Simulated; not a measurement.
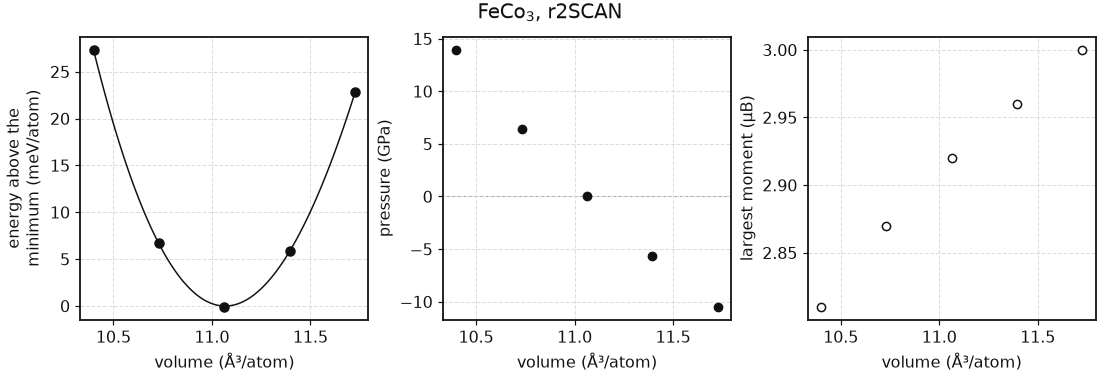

Energy above the minimum, pressure and largest moment against volume for FeCo₃, space group Pm-3m (No. 221).

A third-order Birch–Murnaghan fit gives V0 = 11.07 Å³/atom, B0 = 201 GPa. The energy above the minimum is 27.3 meV/atom at volume 10.399 Å³/atom and 22.8 meV/atom at 11.727 Å³/atom; the lowest computed point is at volume 11.063 Å³/atom (−0.1 meV/atom), and no other minimum shows. The pressure falls from 13.94 GPa at volume 10.399 Å³/atom to −10.49 GPa at 11.727 Å³/atom, and changes sign near 11.06 Å³/atom. The largest moment rises from 2.81 μB at volume 10.399 Å³/atom to 3.00 μB at 11.727 Å³/atom. The solid is metallic at every point.

How it was computed, with an electronic-structure code: third-order Birch-Murnaghan fit to density functional energies at scaled volumes of the given relaxed cell, shape and atoms relaxed at each volume (as far as symmetry leaves them free); energies count from the fitted minimum; plane waves with PAW datasets, Γ-centred k mesh. Level: r2SCAN, collinear spin. The state reached is ferromagnetic.

- wave cutoff: 500 eV
- k mesh: 12×12×12
- occupations: Gaussian
- smearing width: 0.1 eV

Cell as given: a = 3.537 Å, b = 3.537 Å, c = 3.537 Å, α = 90.00°, β = 90.00°, γ = 90.00°; 4 atoms.

Note: state may not be the lowest.

Wall times with 4 atoms in the input, where recorded: r2SCAN single point (4 runs), 1.7 to 2 min each; r2SCAN cell relaxation, 4.6 min. They ran on one thread of Intel Xeon Platinum 8259CL (Skylake/Cascade Lake). Each time covers all that its run computed. The hosts were shared, and the program was a development build.
